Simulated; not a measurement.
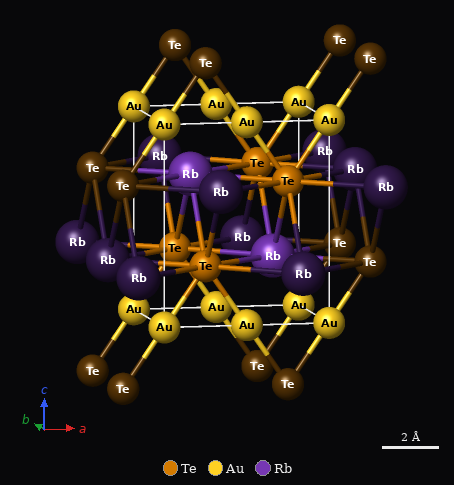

Structure drawing (ball-and-stick), viewed slightly off an axis. The wireframe shows the conventional unit cell. The bonded neighbours beyond the faces are included, in fainter colours. Cell: a = 6.03 Å, b = 5.16 Å, c = 7.32 Å, α = 90.00°, β = 90.00°, γ = 90.00°.

The structure is a structure as deposited in the Crystallography Open Database, scaled to 105.0 % of the listed volume; no relaxation was done. It was the input of a calculation with the program.

Caption:

Answer. The structure is one of RbTeAu. The atoms follow space group Pmma (No. 51); the Bravais lattice is primitive orthorhombic. It has 6 atoms to the cell (2 Rb, 2 Te, 2 Au). The Te atoms are each bonded to six Rb and two Au (about 4.0 Å to Rb, 2.6 Å to Au). About every Au there are two Te in a linear arrangement at about 2.6 Å. With all bonds counted the structure is a three-dimensional framework. Leaving out the bonds to Rb, what remains is TeAu chains along [100].

Electronic-structure method: unnamed code, DFT, PAW plane waves, r2SCAN. Parameters: a 500 eV plane-wave basis, a 4×5×4 k-point grid, Gaussian smearing of 0.066 eV, no spin polarisation.

How large a gap does the method give, if there is one?

Answer. A semiconductor at this level, with a gap of 1.32 eV on the k-mesh.

Predict the Bader charges.

Answer. Rb +0.82 e; Te -0.48 e; Au -0.34 e.

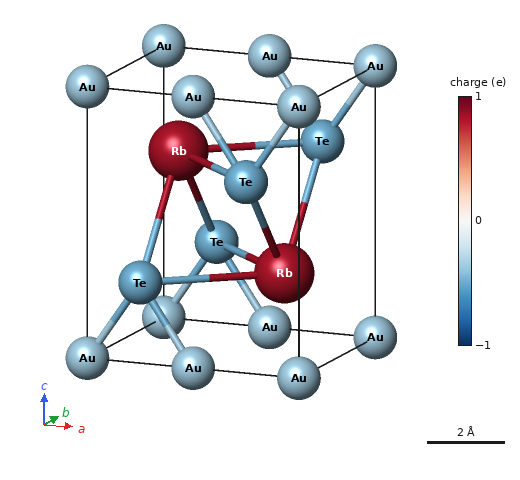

The atoms coloured by those charges. The run's cell of 6 atoms is drawn.

Is this the optimised geometry for these settings?

Answer. No. The largest force is 0.28 eV/Å, on Te. The pressure is -0.8 GPa, so the cell would contract.

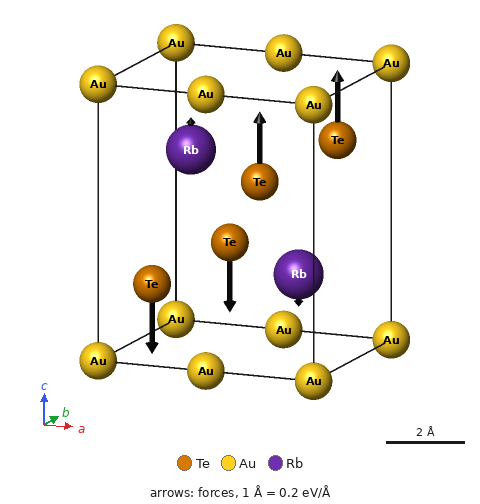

The forces as arrows. The run's cell of 6 atoms is drawn.

The run behind this (6 atoms in its input) took 2.2 min (wall time) on one thread (processor not recorded). The program was a development build.
